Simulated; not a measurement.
AlSi$_{39}$: several calculations on one system

## 1. Relaxation

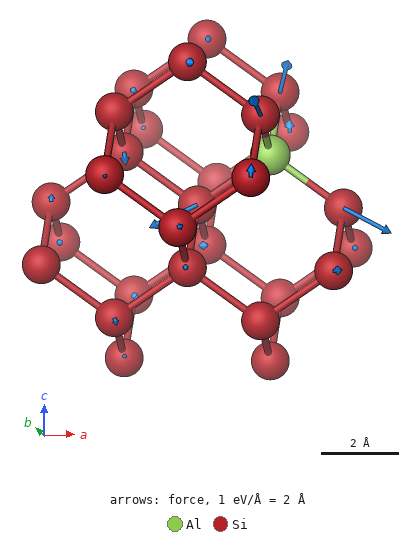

Starting geometry of a defect cell of composition AlSi39 (coarse preliminary run) with the computed forces as blue arrows. A ball-and-stick model of the atoms within 5.0 Å of the atom that moves most (axes of the conventional cell (2 times the calculation's cell)), seen slightly off an axis. Lengths and directions refer to the drawn axes.

Case: Al on a Si site (b), charge +0, atoms relaxed at the host's cell.

Theory: DFT PBE, scalar-relativistic, plane waves, PAW.

Input
```yaml
crystal:
  lattice:
    - [-8.2051404881, 2.7350468294, -5.4700936587]
    - [8.2051404881, -2.7350468294, -5.4700936587]
    - [-2.7350468294, -8.2051404881, 5.4700936587]
  atoms:
    - { symbol: Al, position: [0.575, 0.775, 0.1], spin: 0.2 }
    - { symbol: Si, position: [0.425, 0.725, 0.4] }
    - { symbol: Si, position: [0.125, 0.625, 1.0] }
    - { symbol: Si, position: [0.275, 0.675, 0.7] }
    - { symbol: Si, position: [0.975, 0.575, 0.3] }
    - { symbol: Si, position: [0.825, 0.525, 0.6] }
    - { symbol: Si, position: [0.675, 0.475, 0.9] }
    - { symbol: Si, position: [0.525, 0.425, 0.2] }
    - { symbol: Si, position: [0.225, 0.325, 0.8] }
    - { symbol: Si, position: [0.375, 0.375, 0.5] }
    - { symbol: Si, position: [0.075, 0.275, 0.1] }
    - { symbol: Si, position: [0.925, 0.225, 0.4] }
    - { symbol: Si, position: [0.775, 0.175, 0.7] }
    - { symbol: Si, position: [0.625, 0.125, 0.0] }
    - { symbol: Si, position: [0.475, 0.075, 0.3] }
    - { symbol: Si, position: [0.175, 0.975, 0.9] }
    - { symbol: Si, position: [0.325, 0.025, 0.6] }
    - { symbol: Si, position: [0.025, 0.925, 0.2] }
    - { symbol: Si, position: [0.725, 0.825, 0.8] }
    - { symbol: Si, position: [0.875, 0.875, 0.5] }
    - { symbol: Si, position: [0.5, 0.5, 0.0], spin: 0.2 }
    - { symbol: Si, position: [0.35, 0.45, 0.3] }
    - { symbol: Si, position: [0.05, 0.35, 0.9] }
    - { symbol: Si, position: [0.2, 0.4, 0.6] }
    - { symbol: Si, position: [0.9, 0.3, 0.2] }
    - { symbol: Si, position: [0.75, 0.25, 0.5] }
    - { symbol: Si, position: [0.6, 0.2, 0.8] }
    - { symbol: Si, position: [0.45, 0.15, 0.1] }
    - { symbol: Si, position: [0.15, 0.05, 0.7] }
    - { symbol: Si, position: [0.3, 0.1, 0.4] }
    - { symbol: Si, position: [1.0, 1.0, 1.0] }
    - { symbol: Si, position: [0.85, 0.95, 0.3], spin: 0.2 }
    - { symbol: Si, position: [0.7, 0.9, 0.6] }
    - { symbol: Si, position: [0.55, 0.85, 0.9], spin: 0.2 }
    - { symbol: Si, position: [0.4, 0.8, 0.2], spin: 0.2 }
    - { symbol: Si, position: [0.1, 0.7, 0.8] }
    - { symbol: Si, position: [0.25, 0.75, 0.5] }
    - { symbol: Si, position: [0.95, 0.65, 0.1] }
    - { symbol: Si, position: [0.65, 0.55, 0.7] }
    - { symbol: Si, position: [0.8, 0.6, 0.4] }
  host:
    lattice:
      - [0.0, 2.7350468294, 2.7350468294]
      - [2.7350468294, 0.0, 2.7350468294]
      - [2.7350468294, 2.7350468294, 0.0]
    atoms:
      - { symbol: Si, position: [0.25, 0.25, 0.25] }
      - { symbol: Si, position: [0.0, 0.0, 0.0] }
basis:
  ecutwfc: 420
  xc_grid: 2
kpoints:
  mp_grid: { grid: [1, 1, 1], shift: [0.0, 0.0, 0.0] }
hamiltonian:
  xc: pbe
scf:
  occupations: { method: gaussian, width: 0.01 }
output:
  forces: true
  stress: false
  eigenvalues: true
  populations: true
  charged_corrections:
    defect_position: [0.575, 0.775, 0.1]
    epsilon: [[12.9823, 0.0, 0.0], [0.0, 12.9823, 0.0], [0.0, 0.0, 12.9823]]
magnetization:
  spin_polarized: true
relax:
  adjacent_minimum: "off"
  f_tol: 0.025
  max_steps: 45
```

Command:
```bash
dft run input.yaml --threads 4 --pin off --max-ram 8192MiB --backend cpu --events-out ev --progress --plain --runs-dir out
```

What follows when this structure is relaxed?

It isn't relaxed: the largest force vector, on Si atoms, is 0.72 eV/Å. The final displacements follow the starting forces only in part (cosine between the two patterns 0.75). The largest moves, 0.066 Å, are those of Si21, Si32, Si34 and Si35. Si21 goes along [−3 1 −2]. Al stays in place. The lattice vectors keep their values. Among the contacts that change: Al1–Si21 2.369 → 2.434 Å, Si20–Si32 2.369 → 2.344 Å, Si16–Si29 2.369 → 2.363 Å. The energy falls by 0.117 eV per cell of the calculation in 2 accepted moves (3 points after the start). Largest force component: 0.47 eV/Å at the start, 0.0098 eV/Å at the end. 1 step only repeated the SCF at the same geometry. Cost: 21 s on 4 threads of Arm Neoverse V2, with other jobs on the host, peak memory 1 GiB.

## 2. Relaxation

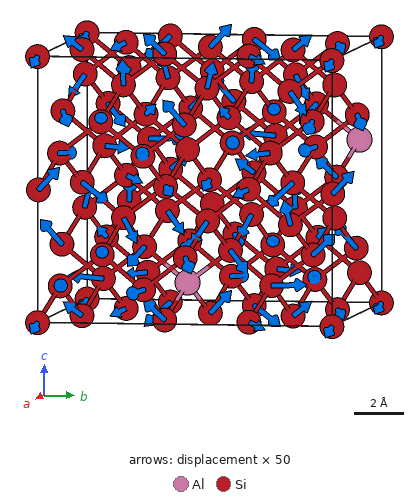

This is a relaxation of a defect cell of composition AlSi39 (cell charge +1) (coarse preliminary run). The starting structure is drawn; blue arrows show the displacements, 50 times their true length.

Style: ball-and-stick. Shown: the conventional cell (2 times the calculation's cell), from a free direction. Lengths and directions refer to the drawn axes.

Case: Al on a Si site (b), charge +1, atoms relaxed at the host's cell.

These are results of DFT PBE, scalar-relativistic, plane waves, PAW, not measurements. Set-up: plane-wave cutoff 420 eV; k-point mesh 1 × 1 × 1; occupations gaussian; smearing width 0.01 eV; no spin polarisation; atoms relaxed in a fixed cell; force threshold 0.025 eV/Å; at most 45 steps.

> Atoms of which element are displaced furthest, and by how much?

Silicon: up to 0.034 Å, against 0.000 Å for aluminium.

> What happened in the run?

The largest moves, 0.034 Å, are those of Si atoms. Al stays in place. The cell stays as it was. Some distances before and after: Si–Si 2.362 → 2.370 Å, Al–Si 2.434 → 2.441 Å. Over 4 geometry steps the energy falls by 10.4 meV per cell of the calculation. The largest force component goes from 0.05 to 0.01 eV/Å.

Limits of the set-up: the cell is charged, on a uniform background, and energies carry no finite-size correction.

## 3. Defect

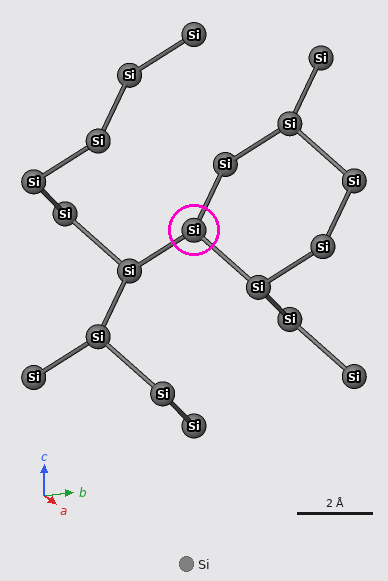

Perfect Si. Style: ball-and-stick. Shown: the atoms within 6.0 Å of one point, in a slice 3.4 Å thick across the line of sight, slightly off an axis.

Theory: DFT PBE, scalar-relativistic, plane waves, PAW. Settings: plane-wave cutoff 420 eV; k-point mesh 1 × 1 × 1; occupations gaussian; smearing width 0.01 eV; no spin polarisation. The cell is small and the k-mesh coarse, so the numbers are rough. A uniform background neutralises the charged cell. The axes drawn are those of the host's conventional cell.

A silicon atom is replaced by aluminium at the ringed place, in charge state +1. The supercell has 40 sites, and the atoms are relaxed at the host's cell.

### How do the neighbours respond?

In the host the Si atom has 4 Si at 2.37 Å; the Al atom ends with 4 Si at 2.44 Å. Of the host's atoms, a silicon atom moves furthest from its site, by 0.08 Å.

The relaxed defect, seen from the same direction:

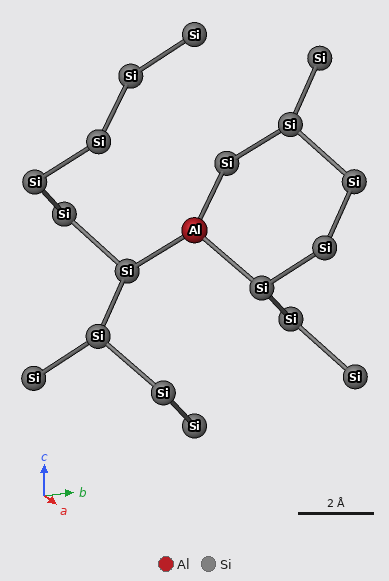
